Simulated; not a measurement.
## Electronic structure of MnO2 in real space

The calculation's input:

```
crystal:
  lattice:
    - [-5.003749926, 5.003749926, 1.4514188527]
    - [5.003749926, -5.003749926, 1.4514188527]
    - [5.003749926, 5.003749926, -1.4514188527]
  atoms:
    - { symbol: Mn, position: [0.83, 0.65, 0.48], spin: 4.0 }
    - { symbol: Mn, position: [0.65, 0.17, 0.82], spin: 4.0 }
    - { symbol: Mn, position: [0.17, 0.35, 0.52], spin: 4.0 }
    - { symbol: Mn, position: [0.35, 0.83, 0.18], spin: 4.0 }
    - { symbol: O, position: [0.458, 0.16, 0.618] }
    - { symbol: O, position: [0.16, 0.542, 0.702] }
    - { symbol: O, position: [0.542, 0.84, 0.382] }
    - { symbol: O, position: [0.84, 0.458, 0.298] }
    - { symbol: O, position: [0.205, 0.16, 0.365] }
    - { symbol: O, position: [0.16, 0.795, 0.955] }
    - { symbol: O, position: [0.795, 0.84, 0.635] }
    - { symbol: O, position: [0.84, 0.205, 0.045] }
hamiltonian:
  xc: pbesol
  pseudopotentials: { kind: paw }
magnetization:
  spin_polarized: true
kpoints:
  mp_grid: { grid: [10, 10, 10] }
scf:
  occupations: { method: fermi_dirac, width: 0.05 }
output:
  forces: true
  stress: true
  eigenvalues: true
  write_density: true
  write_potential: true
  elf: true
  volumetric_format: npy
```

Launched as:

```sh
dft run input.yaml --threads 4 --pin off --max-ram 11264MiB --backend cpu --events-out ev --progress --plain --runs-dir out
```

Below, planes, directions and counts refer to the conventional cell (a = 10.01 Å, b = 10.01 Å, c = 2.90 Å, α = 90.00°, β = 90.00°, γ = 90.00°).

Space group I4/m; not relaxed (largest force 0.6 eV/Å); computed pressure about −12 GPa in this cell; the SCF solution may not be the lowest one; the program warned that another magnetic order may lie lower; spin-polarised.

Theory: Kohn-Sham DFT of a periodic cell, PBEsol, built-in PAW.

In a PAW calculation such maps are meaningful between the atoms, not at the nuclei.

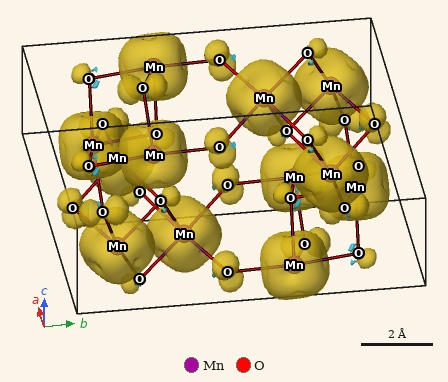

Figure 1. Isosurfaces of the spin density (up minus down) at +0.08 (yellow) and −0.08 e/Å³ (cyan), seen at an oblique angle. Sticks mark near contacts.

### Describe the spin distribution.

The largest spin moments sit on Mn: +2.5 μB (×8) in one cell of 24 atoms, with smaller moments on O (up to +0.10 μB): parallel main moments (a ferromagnetic arrangement) in this solution. The cell of the calculation (12 atoms) carries 12.0 μB of net spin moment.

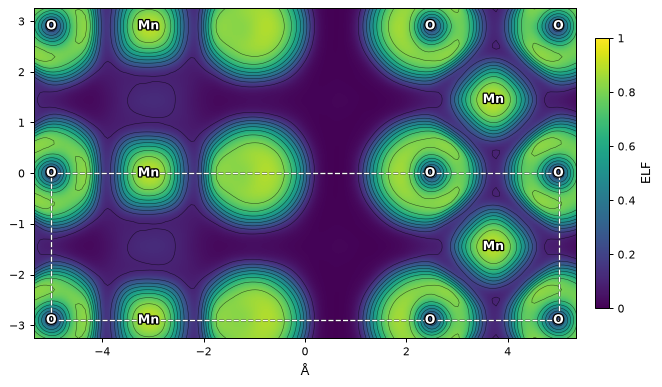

Figure 2. ELF on the (100) plane of the conventional cell.

### What do the fields say about this system?

Atoms in the plane: Mn and O.
Atoms just off the plane (O, 0.5 Å away) can leave unmarked features too.
Mn–O (1.94 Å): the ELF peaks at about 0.80 in the valence shell of O, 0.6 Å from its nucleus, and is about 0.25 at the midpoint; no shared electron pair shows on this line.
The features right at Mn lie inside the PAW spheres, where the map follows smoothed inner orbitals and isn't to be read closely.

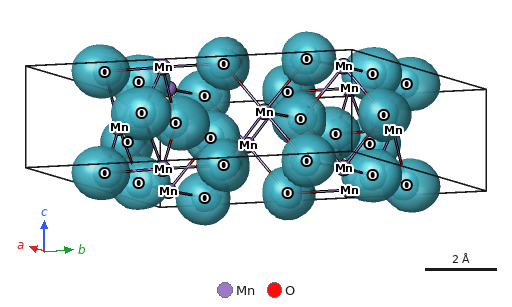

Figure 3. Isosurface of the ELF at 0.75 (cyan), seen at an oblique angle. Core shells and regions of very low density are left out. Sticks mark near contacts.

### Describe the localisation domains.

The ELF exceeds this value in 16 regions wrapped around O (the valence shell of each), counted in one cell of 24 atoms. Regions shared between cells count once. Profiles from the grid: Mn–O (1.92 Å): the ELF peaks at about 0.85 in the valence shell of O, 0.6 Å from its nucleus, and is about 0.25 at the midpoint; no localised pair shows between them.

Timing: the PBEsol single point behind this (12 atoms in its input) needed 1.7 min on 4 threads of Arm Neoverse V2, with a peak memory of 2.1 GiB. The host was shared, so the time is rough. The program was a development build.
